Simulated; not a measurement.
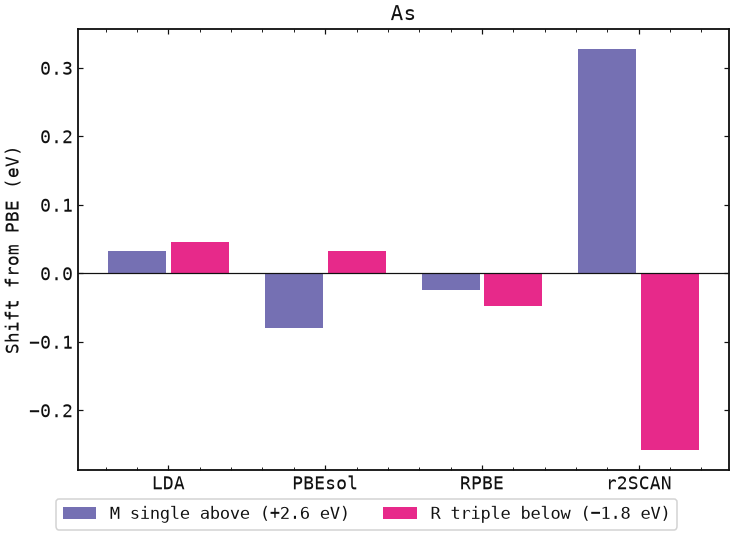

Levels near the Fermi level of simple cubic As, space group Pm-3m, 1 atom in the cell (cubic a = 2.704 Å), a metal, by five methods on one cell, as shifts from PBE. Each level is counted from the Fermi level of its run and named by k point, degeneracy (spin aside) and side; the legend gives its PBE energy.

Q: Which method departs most from PBE, and how?

A: r2SCAN: it moves M single above by +0.33 eV and R triple below by −0.26 eV. At these levels the other methods stay within 0.08 eV of PBE.

```csv
method,M single above (eV),R triple below (eV)
LDA,2.60,−1.74
PBE,2.56,−1.79
PBEsol,2.48,−1.75
RPBE,2.54,−1.83
r2SCAN,2.89,−2.04
```

Settings. LDA: all-electron LAPW, 10×10×10 k mesh, Fermi-Dirac smearing of 0.05 eV. PBE: all-electron LAPW, 10×10×10 k mesh, Fermi-Dirac smearing of 0.05 eV. PBEsol: all-electron LAPW, 10×10×10 k mesh, Fermi-Dirac smearing of 0.05 eV. RPBE: all-electron LAPW, 10×10×10 k mesh, Gaussian smearing of 0.05 eV. r2SCAN: all-electron LAPW, 10×10×10 k mesh, Fermi-Dirac smearing of 0.05 eV. No run carries moments or holds spin-orbit coupling.

Spin-orbit coupling is left out, which matters for As. This isn't the form of As at room conditions, which is rhombohedral. The Fermi levels are those of this mesh and smearing.

Wall time of the runs: LDA single point, 3.7 s; RPBE single point, 3.8 s; PBE single point, 3.8 s; r2SCAN single point, 4.6 s; PBEsol band structure, 4.9 s. They ran on one thread of various AMD EPYC, Arm Neoverse and Intel Xeon processors. The times give a sense of scale, and aren't a controlled comparison. The hosts were shared, so the times are rough. The program was a development build.
